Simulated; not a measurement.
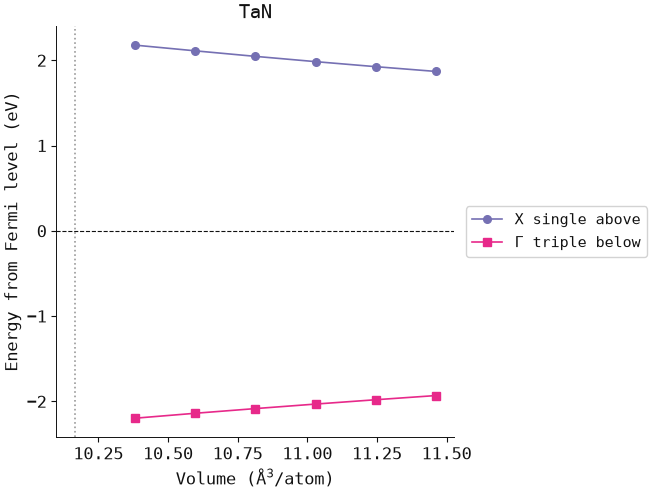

Levels at named k points against volume, from the Fermi level of each run. Each is named by its point, its degeneracy (spin aside) and its side of the Fermi level at the middle volume, where it is the nearest level on that side. One run is left out (dotted line).

System: rocksalt TaN, space group Fm-3m (No. 225), 2 atoms in the primitive cell. The cell is scaled at fixed shape and fractional positions; at the middle volume, cubic a = 4.423 Å. PBE, built-in PAW earlier set, no spin polarisation, no spin-orbit coupling, 10×10×10 k mesh, 870 eV cutoff, Fermi-Dirac smearing of 0.05 eV.

```csv
volume,X single above (eV),Γ triple below (eV)
10.38 Å³/atom,2.18,−2.20
10.60 Å³/atom,2.11,−2.14
10.81 Å³/atom,2.05,−2.08
11.03 Å³/atom,1.98,−2.03
11.25 Å³/atom,1.93,−1.98
11.46 Å³/atom,1.87,−1.93
```

Question: Estimate the levels at 10.16 Å³/atom.

Answer: Fits against the logarithm of the volume give +2.24 eV for X single above and −2.25 eV for Γ triple below. The run gives +2.25 and −2.26 eV; the largest miss is under 0.01 eV.

Spin-orbit coupling is left out, which matters for Ta. The k mesh is thin for a metal, so its Fermi level is uncertain. The usual form of TaN is the ε phase (P-62m). The Fermi level is that of this mesh and smearing. The pressure runs from 22 to −18 GPa along the series.

Timing: 7 timed runs behind this (PBE single point; inputs of 2 atoms) took 2.3 to 3.7 s of wall time each (median 2.4 s), on 2 threads of Arm Neoverse V1. Launch command: `dft run input.yaml --threads 2 --pin off --max-ram 5632MiB --backend cpu --events-out ev --progress --plain --runs-dir out`. The hosts were shared, and the program was a development build.
